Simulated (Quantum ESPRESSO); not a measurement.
## A series of single points on KBr

System: KBr (Fm-3m, 2 atoms in the cell).
Method: Kohn-Sham DFT of a periodic cell, r2SCAN, SG15 PBE 1.2, no spin polarisation (Quantum ESPRESSO 7.5).

The 7 runs differ only in the geometry, by an even scaling of the cell at fixed fractional positions. The structure derives from an entry of the Crystallography Open Database.

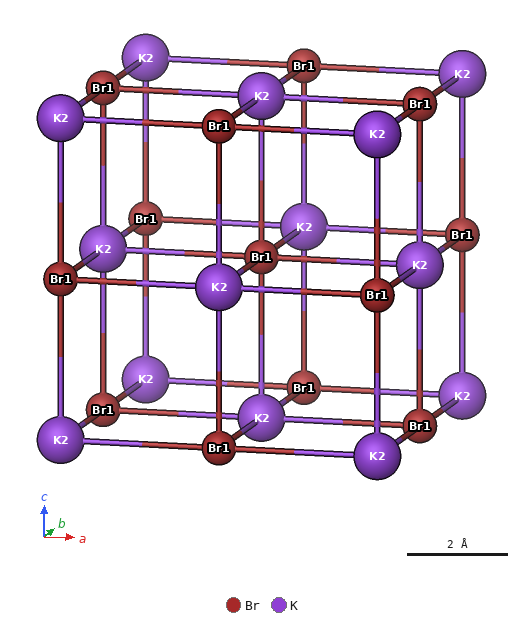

Figure 1. The structure of run 4 (ball-and-stick view of the cell 4 times as large as that of the calculation, set on its symmetry axes, seen slightly off an axis; atoms are numbered from 1 in the order of the input). An atom can appear more than once, as a periodic image.

**Input of run 4**
```
&CONTROL
  calculation = 'scf'
  prefix = 'pwscf'
  outdir = './tmp'
  pseudo_dir = './pseudo'
  tstress = .true.
  disk_io = 'nowf'
/
&SYSTEM
  ibrav = 0
  nat = 2
  ntyp = 2
  ecutwfc = 70
  nbnd = 14
  input_dft = 'r2scan'
  occupations = 'smearing'
  smearing = 'fd'
  degauss = 0.00367493
  nosym = .true.
  nr1 = 48
  nr2 = 48
  nr3 = 48
/
&ELECTRONS
  conv_thr = 1d-08
  electron_maxstep = 120
  mixing_beta = 0.5
/
ATOMIC_SPECIES
Br    79.9040 Br_ONCV_PBE-1.2.upf
K     39.0983 K_ONCV_PBE-1.2.upf
CELL_PARAMETERS angstrom
   0.0000000000    3.3000000000    3.3000000000
   3.3000000000    0.0000000000    3.3000000000
   3.3000000000    3.3000000000    0.0000000000
ATOMIC_POSITIONS crystal
Br     0.5000000000    0.5000000000    0.5000000000
K      0.0000000000    0.0000000000    0.0000000000
K_POINTS automatic
5 5 5 0 0 0
```

Command:
```bash
OMP_NUM_THREADS=1 mpirun -n 2 pw.x -nk 2 -in pw.in > pw.out
```

Run 2 differs from it as follows:
```diff
-   0.0000000000    3.3000000000    3.3000000000
-   3.3000000000    0.0000000000    3.3000000000
-   3.3000000000    3.3000000000    0.0000000000
+   0.0000000000    3.2553999381    3.2553999381
+   3.2553999381    0.0000000000    3.2553999381
+   3.2553999381    3.2553999381    0.0000000000
```

**Results, with one run withheld**

```tsv
run	volume per atom (Å³)	free energy per atom, from the lowest run given (meV)	pressure (GPa)	gap on the mesh (eV)
1	33.781	8.54	1.25	5.14
2	34.500	?	?	?
3	35.218	1.13	0.42	5.02
4	35.937	0.00	0.08	4.96
5	36.656	0.32	−0.23	4.91
6	37.374	1.94	−0.50	4.86
7	38.093	4.71	−0.74	4.81
```

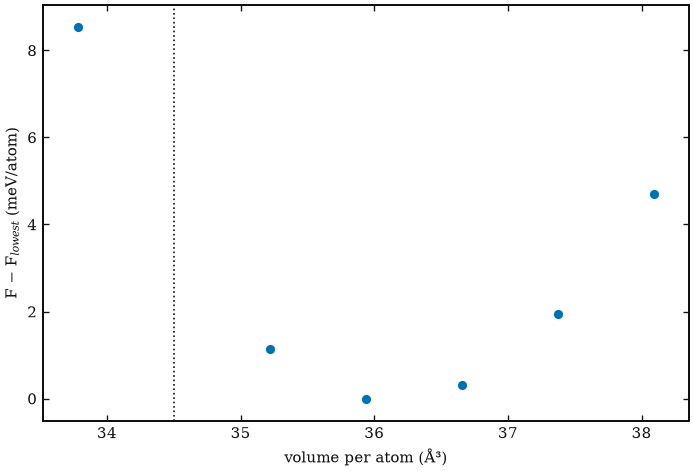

Figure 2. Free energy per atom of the runs given; the dotted line marks run 2.

Fit the runs given and predict run 2.

A cubic polynomial in V^(−2/3) (the Birch–Murnaghan form), fitted to the 6 runs given, misses them by under 0.01 meV per atom. With x = V^(−2/3) − 0.09150 Å⁻², it reads F = −0.05219 − 7.8112 x + 4.7938e+05 x² + 2.608e+06 x³ (meV per atom). At run 2 it gives 3.91 meV per atom, and the run itself gives 3.91. The slope of the fit gives a pressure −dF/dV of 0.82 GPa there, and the run prints 0.81 GPa. The fit has its minimum at 36.125 Å³ per atom, where V d²F/dV² gives 15.8 GPa: the bulk modulus at this level, since symmetry fixes the shape and the positions. The gap on the mesh goes, without turning, from 5.14 eV in run 1 to 4.81 eV in run 7; run 2 has 5.08 eV. These are gaps of this functional on this mesh, which can miss the band edges; they aren't the measured gap.

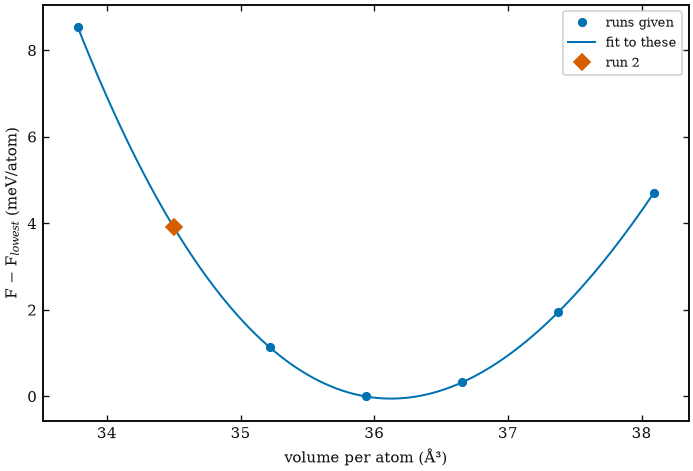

Figure 3. The fit and the withheld run.

**Some lines of the output (run 2)**
```
[...]
     total energy              =     -84.10622960 Ry
     total energy              =     -84.14860438 Ry
     total energy              =     -84.15803205 Ry
     total energy              =     -84.16514164 Ry
     total energy              =     -84.16526833 Ry
     total energy              =     -84.16527976 Ry
     total energy              =     -84.16529197 Ry
     total energy              =     -84.16529316 Ry
     total energy              =     -84.16529334 Ry
     the Fermi energy is     2.7799 ev
!    total energy              =     -84.16529338 Ry
     The total energy is F=E-TS. E is the sum of the following terms:
     Computing stress (Cartesian axis) and pressure
          total   stress  (Ry/bohr**3)                   (kbar)     P=        8.15
```

Notes: Further notes kept with the run: potentials made for another functional. Points of doubt noted for this run: potentials made for another functional.

Run times: 7 timed runs behind this (r2SCAN single point; inputs of 2 atoms) needed 4.1 to 5.6 min of wall time each (median 4.5 min), on 2 MPI ranks of Arm Neoverse N1. The hosts were shared with other jobs.
